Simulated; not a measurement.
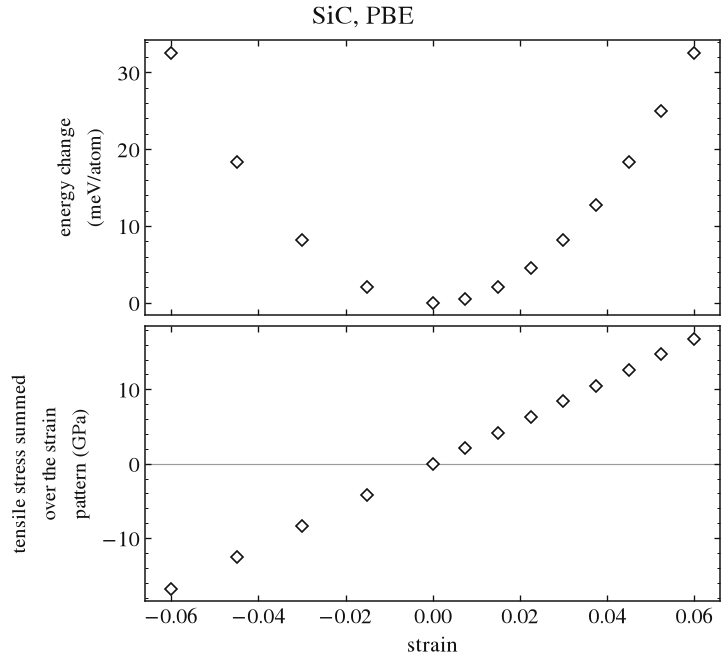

Caption: Energy change and tensile stress summed over the strain pattern against strain for SiC, space group F-43m (No. 216).

The points at strain −0.045, −0.015, 0.03 and 0.06 follow from computed ones by symmetry.

The energy rises on both sides of the starting structure, which is therefore a minimum along this path. The energy change is 32.56 meV/atom at strain −0.0600 and 32.56 meV/atom at 0.0600; the lowest computed point is at strain 0.0000 (0.00 meV/atom). The tensile stress summed over the strain pattern rises from −16.8 GPa at strain −0.0600 to 16.8 GPa at 0.0600, and changes sign near 0.000. The slope of stress against strain at the start, which at zero pressure is the clamped-ion constant C55, is 279 GPa. The second derivative of tensile stress is 0 GPa.

Method: homogeneous strain of a crystal along one Voigt pattern with engineering shear, fractional coordinates fixed, by plane-wave density functional theory with PAW datasets, free energies less that of the undisturbed cell; scalar-relativistic. Level: PBE, no spin polarisation.

- wave cutoff: 420 eV
- k mesh: 12×12×12
- occupations: Gaussian
- smearing width: 0.05 eV
- k shift: (0, 0, 0) (mesh steps)
- start: as given
- strain pattern: (0, 0, 0, 0, 1, 0) (xx yy zz yz xz xy with engineering shear)

Structure:
```
CELL_PARAMETERS angstrom
0.00000 2.17400 2.17400
2.17400 0.00000 2.17400
2.17400 2.17400 0.00000
ATOMIC_POSITIONS crystal
Si 0.00000 0.00000 0.00000
C 0.75000 0.75000 0.75000
```

Caveats: reference crystal is not relaxed.

Run times: 9 of the runs behind this (PBE single point; inputs of 2 atoms) needed 2.1 to 15 s of wall time each (median 9.8 s), on one thread of Arm Neoverse V1 or Intel Xeon at 2.5 GHz (Skylake/Cascade Lake). Launch command: `dft run input.yaml --threads 1 --pin off --max-ram 2560MiB --backend cpu --events-out ev --progress --plain --runs-dir out`. The hosts were shared with other jobs. The program was a development build.
